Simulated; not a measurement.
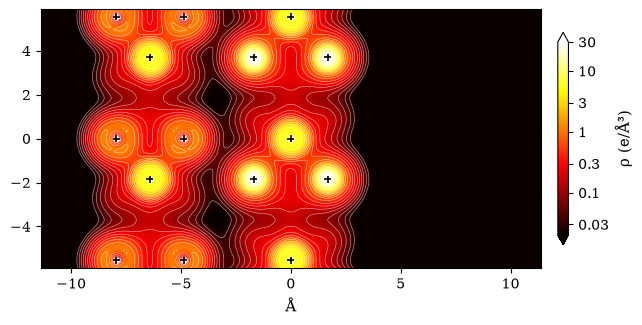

The valence charge density (pseudo) on a plane through atoms (crosses mark nuclei in the plane).

The calculation used Kohn-Sham DFT of a periodic cell, PBEsol, built-in PAW.

Candidates:
A. In$_{2}$Se$_{3}$, a = 6.88 Å, b = 3.98 Å, c = 9.86 Å, α = 90.09°, β = 90.17°, γ = 90.00°. Space group P-1; a structure from a database of computed crystals, not necessarily the ambient phase.
B. TiS$_{3}$, a = 4.66 Å, b = 3.26 Å, c = 8.16 Å, α = 90.00°, β = 97.58°, γ = 90.00°. Space group P2₁/m; computed pressure about 10 GPa in this cell.
C. MoSeS, a = 3.20 Å, b = 3.20 Å, c = 22.06 Å, α = 90.00°, β = 90.00°, γ = 120.00°. Space group P3m1; a structure from a database of computed crystals, not necessarily the ambient phase.

### Which system is this?

Candidate C: MoSeS on the (110) plane of the conventional cell, which holds Mo, Se and S. Mo–S (2.40 Å): the density is about 0.61 e/Å³ at the midpoint. Mo–Se (2.50 Å): ρ is about 0.55 e/Å³ halfway.

Wall time of the runs: PBEsol single point (5 atoms), 43 s on one thread; PBEsol cell relaxation (2 runs, 6 to 8 atoms), 25 to 93 s each on 1 to 4 threads. They ran on Arm Neoverse V2 or Intel Xeon at 2.3 GHz. Each time covers all that its run computed. The hosts were shared, and the program was a development build.
